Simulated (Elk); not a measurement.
## MgAu: density-of-states calculation (part 2 of 2)

MgAu (4 atoms in the cell); DFT, LDA (Perdew-Wang), all-electron APW+lo, Dirac cores, scalar-relativistic bands, no spin polarisation (Elk 11.2.3 (patched build)); R·Gmax 7, 7×7×7 k-mesh. The structure derives from an entry of the Crystallography Open Database.

Geometry of the input (Å; fractional positions):
```
0.0000  3.2590  3.2590
3.2590  0.0000  3.2590
3.2590  3.2590  0.0000
Mg 0.2500  0.2500  0.2500
Mg 0.7500  0.7500  0.7500
Au 0.0000  0.0000  0.0000
Au 0.5000  0.5000  0.5000
```

INFO.OUT, continued
```
Energies :
 Fermi                       :     0.23342821010577
 sum of occupied eigenvalues :     -23641.244282176
 electron kinetic            :      44139.126920318
 core electron kinetic       :      43639.210411242
 Coulomb                     :     -81871.966114110
 Coulomb potential           :     -66796.705214290
 nuclear-nuclear             :     -3188.4778018003
 electron-nuclear            :     -90635.216172132
 Hartree                     :      11951.727859822
 Madelung                    :     -48473.613506965
 xc potential                :     -983.66598820375
 exchange                    :     -722.73698528920
 correlation                 :     -18.372342976579
 electron entropic           :    -0.76055514920320E-03
 total energy                :     -38473.949282613

Charges :
 core                        :    128.0000000
 valence                     :    54.00000000
 interstitial                :    3.945637536
 muffin-tins (core leakage)
  species : 1 (Mg)
   atom 1                    :    10.55973990     ( -0.3414422505E-06)
   atom 2                    :    10.55973990     ( -0.3414422505E-06)
  species : 2 (Au)
   atom 1                    :    78.46744133     (  0.1121284167E-03)
   atom 2                    :    78.46744133     (  0.1121284167E-03)
 total in muffin-tins        :    178.0543625
 total calculated charge     :    181.9993759
 total charge                :    182.0000000
 error                       :   0.6241342753E-03

┌──────────────────────────────┐
│ Self-consistent loop stopped │
└──────────────────────────────┘

Warning : the lowest level lies among the core levels :   -2.521066925      -2.620875998

Warning : core states of species 2 leak from the muffin-tin :   0.1121284167E-03

Wrote STATE.OUT
```

File EVALCORE.OUT
```
Species :    1 (Mg), atom :    1
 n =  1, l =  0, k =  1 :   -45.66349425

Species :    1 (Mg), atom :    2
 n =  1, l =  0, k =  1 :   -45.66349425

Species :    2 (Au), atom :    1
 n =  1, l =  0, k =  1 :   -2961.427979
 n =  2, l =  0, k =  1 :   -521.9049159
 n =  2, l =  1, k =  1 :   -500.5577037
 n =  2, l =  1, k =  2 :   -433.1594716
 n =  3, l =  0, k =  1 :   -122.9264032
 n =  3, l =  1, k =  1 :   -113.3193544
 n =  3, l =  1, k =  2 :   -98.44917415
 n =  3, l =  2, k =  2 :   -82.46591091
 n =  3, l =  2, k =  3 :   -79.26772773
 n =  4, l =  0, k =  1 :   -26.41603230
 n =  4, l =  1, k =  1 :   -22.32153714
 n =  4, l =  1, k =  2 :   -18.74604099
 n =  4, l =  2, k =  2 :   -12.03929292
 n =  4, l =  2, k =  3 :   -11.37340405
 n =  4, l =  3, k =  3 :   -2.761225527
 n =  4, l =  3, k =  4 :   -2.620875998
 n =  5, l =  0, k =  1 :   -3.670259844

Species :    2 (Au), atom :    2
 n =  1, l =  0, k =  1 :   -2961.427979
 n =  2, l =  0, k =  1 :   -521.9049159
 n =  2, l =  1, k =  1 :   -500.5577037
 n =  2, l =  1, k =  2 :   -433.1594716
 n =  3, l =  0, k =  1 :   -122.9264032
 n =  3, l =  1, k =  1 :   -113.3193544
 n =  3, l =  1, k =  2 :   -98.44917415
 n =  3, l =  2, k =  2 :   -82.46591091
 n =  3, l =  2, k =  3 :   -79.26772773
 n =  4, l =  0, k =  1 :   -26.41603230
 n =  4, l =  1, k =  1 :   -22.32153714
 n =  4, l =  1, k =  2 :   -18.74604099
 n =  4, l =  2, k =  2 :   -12.03929292
 n =  4, l =  2, k =  3 :   -11.37340405
 n =  4, l =  3, k =  3 :   -2.761225527
 n =  4, l =  3, k =  4 :   -2.620875998
 n =  5, l =  0, k =  1 :   -3.670259844
```

File LINENGY.OUT
```
Species : 1 (Mg), atom : 1
 APW functions :
  l = 0, energy derivative = 0 :   0.1500000000
  l = 1, energy derivative = 0 :   0.1500000000
  l = 2, energy derivative = 0 :   0.1500000000
  l = 3, energy derivative = 0 :   0.1500000000
  l = 4, energy derivative = 0 :   0.1500000000
  l = 5, energy derivative = 0 :   0.1500000000
  l = 6, energy derivative = 0 :   0.1500000000
  l = 7, energy derivative = 0 :   0.1500000000
  l = 8, energy derivative = 0 :   0.1500000000
 local-orbital functions :
  l.o. = 1, l = 0, energy derivative = 0 :   0.1500000000
  l.o. = 1, l = 0, energy derivative = 1 :   0.1500000000
  l.o. = 2, l = 1, energy derivative = 0 :   0.1500000000
  l.o. = 2, l = 1, energy derivative = 1 :   0.1500000000
  l.o. = 3, l = 0, energy derivative = 0 :   0.1500000000
  l.o. = 3, l = 0, energy derivative = 0 :   -2.521119186
  l.o. = 4, l = 1, energy derivative = 0 :   0.1500000000
  l.o. = 4, l = 1, energy derivative = 0 :   -1.323498485
  l.o. = 5, l = 2, energy derivative = 0 :   0.3000000000
  l.o. = 5, l = 2, energy derivative = 1 :   0.3000000000
  l.o. = 6, l = 1, energy derivative = 0 :   0.1500000000
  l.o. = 6, l = 1, energy derivative = 1 :   0.1500000000
  l.o. = 6, l = 1, energy derivative = 2 :   0.1500000000
  l.o. = 7, l = 2, energy derivative = 0 :   0.3000000000
  l.o. = 7, l = 2, energy derivative = 1 :   0.3000000000
  l.o. = 7, l = 2, energy derivative = 2 :   0.3000000000

Species : 1 (Mg), atom : 2
 APW functions :
  l = 0, energy derivative = 0 :   0.1500000000
  l = 1, energy derivative = 0 :   0.1500000000
  l = 2, energy derivative = 0 :   0.1500000000
  l = 3, energy derivative = 0 :   0.1500000000
  l = 4, energy derivative = 0 :   0.1500000000
  l = 5, energy derivative = 0 :   0.1500000000
  l = 6, energy derivative = 0 :   0.1500000000
  l = 7, energy derivative = 0 :   0.1500000000
  l = 8, energy derivative = 0 :   0.1500000000
 local-orbital functions :
  l.o. = 1, l = 0, energy derivative = 0 :   0.1500000000
  l.o. = 1, l = 0, energy derivative = 1 :   0.1500000000
  l.o. = 2, l = 1, energy derivative = 0 :   0.1500000000
  l.o. = 2, l = 1, energy derivative = 1 :   0.1500000000
  l.o. = 3, l = 0, energy derivative = 0 :   0.1500000000
  l.o. = 3, l = 0, energy derivative = 0 :   -2.521119186
  l.o. = 4, l = 1, energy derivative = 0 :   0.1500000000
  l.o. = 4, l = 1, energy derivative = 0 :   -1.323498485
  l.o. = 5, l = 2, energy derivative = 0 :   0.3000000000
  l.o. = 5, l = 2, energy derivative = 1 :   0.3000000000
  l.o. = 6, l = 1, energy derivative = 0 :   0.1500000000
  l.o. = 6, l = 1, energy derivative = 1 :   0.1500000000
  l.o. = 6, l = 1, energy derivative = 2 :   0.1500000000
  l.o. = 7, l = 2, energy derivative = 0 :   0.3000000000
  l.o. = 7, l = 2, energy derivative = 1 :   0.3000000000
  l.o. = 7, l = 2, energy derivative = 2 :   0.3000000000

Species : 2 (Au), atom : 1
 APW functions :
  l = 0, energy derivative = 0 :   0.1500000000
  l = 1, energy derivative = 0 :   0.1500000000
  l = 2, energy derivative = 0 :   0.1500000000
  l = 3, energy derivative = 0 :   0.1500000000
  l = 4, energy derivative = 0 :   0.1500000000
  l = 5, energy derivative = 0 :   0.1500000000
  l = 6, energy derivative = 0 :   0.1500000000
  l = 7, energy derivative = 0 :   0.1500000000
  l = 8, energy derivative = 0 :   0.1500000000
 local-orbital functions :
  l.o. = 1, l = 0, energy derivative = 0 :   0.1500000000
  l.o. = 1, l = 0, energy derivative = 1 :   0.1500000000
  l.o. = 2, l = 1, energy derivative = 0 :   0.1500000000
  l.o. = 2, l = 1, energy derivative = 1 :   0.1500000000
  l.o. = 3, l = 2, energy derivative = 0 :   0.1500000000
  l.o. = 3, l = 2, energy derivative = 1 :   0.1500000000
  l.o. = 4, l = 3, energy derivative = 0 :   0.1500000000
  l.o. = 4, l = 3, energy derivative = 1 :   0.1500000000
  l.o. = 5, l = 1, energy derivative = 0 :   0.1500000000
  l.o. = 5, l = 1, energy derivative = 0 :   -1.877562157
  l.o. = 6, l = 2, energy derivative = 0 :   0.1500000000
  l.o. = 6, l = 2, energy derivative = 0 :   0.9142109359E-01

Species : 2 (Au), atom : 2
 APW functions :
  l = 0, energy derivative = 0 :   0.1500000000
  l = 1, energy derivative = 0 :   0.1500000000
  l = 2, energy derivative = 0 :   0.1500000000
  l = 3, energy derivative = 0 :   0.1500000000
  l = 4, energy derivative = 0 :   0.1500000000
  l = 5, energy derivative = 0 :   0.1500000000
  l = 6, energy derivative = 0 :   0.1500000000
  l = 7, energy derivative = 0 :   0.1500000000
  l = 8, energy derivative = 0 :   0.1500000000
 local-orbital functions :
  l.o. = 1, l = 0, energy derivative = 0 :   0.1500000000
  l.o. = 1, l = 0, energy derivative = 1 :   0.1500000000
  l.o. = 2, l = 1, energy derivative = 0 :   0.1500000000
  l.o. = 2, l = 1, energy derivative = 1 :   0.1500000000
  l.o. = 3, l = 2, energy derivative = 0 :   0.1500000000
  l.o. = 3, l = 2, energy derivative = 1 :   0.1500000000
  l.o. = 4, l = 3, energy derivative = 0 :   0.1500000000
  l.o. = 4, l = 3, energy derivative = 1 :   0.1500000000
  l.o. = 5, l = 1, energy derivative = 0 :   0.1500000000
  l.o. = 5, l = 1, energy derivative = 0 :   -1.877562157
  l.o. = 6, l = 2, energy derivative = 0 :   0.1500000000
  l.o. = 6, l = 2, energy derivative = 0 :   0.9142109359E-01
```

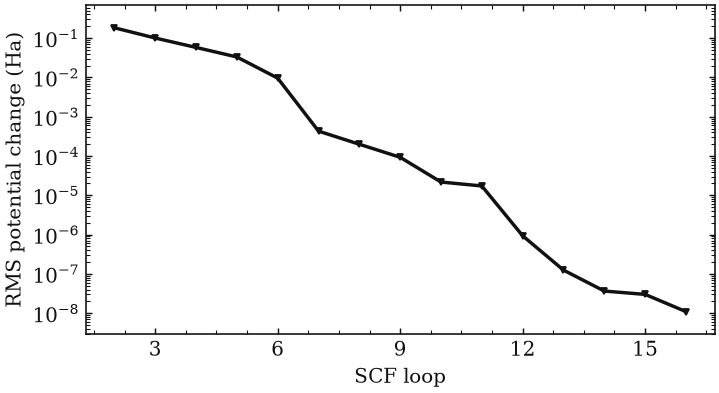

Fig. 1: Convergence of the self-consistent field: RMS potential change against the SCF loop. The residual falls at every step.

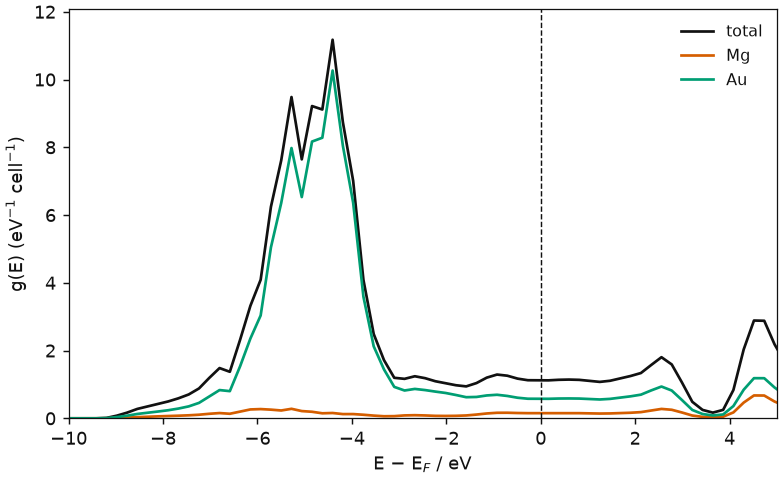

Fig. 2: Density of states (resolved by atom and angular momentum inside the muffin-tin spheres), with energies from the Fermi level.

Summary

| quantity | value |
| --- | --- |
| outcome | converged |
| space group (tolerance 0.01 Å) | Pm-3m (221) |
| total energy | −38473.949283 hartree |
| Fermi energy | 0.233428 hartree |
| hardware | 1 thread of AMD EPYC (Zen 3), 32 GiB of memory available, shared host |
| wall time | 54 s |
| peak memory | 0.08 GiB |

Notes

The program warns: the lowest level lies among the core levels :   -2.521066925      -2.620875998 is it the species file's wish, or a core state in the basis a second time?; core states of species 2 leak from the muffin-tin. Spin–orbit coupling is left out, which matters for Au.
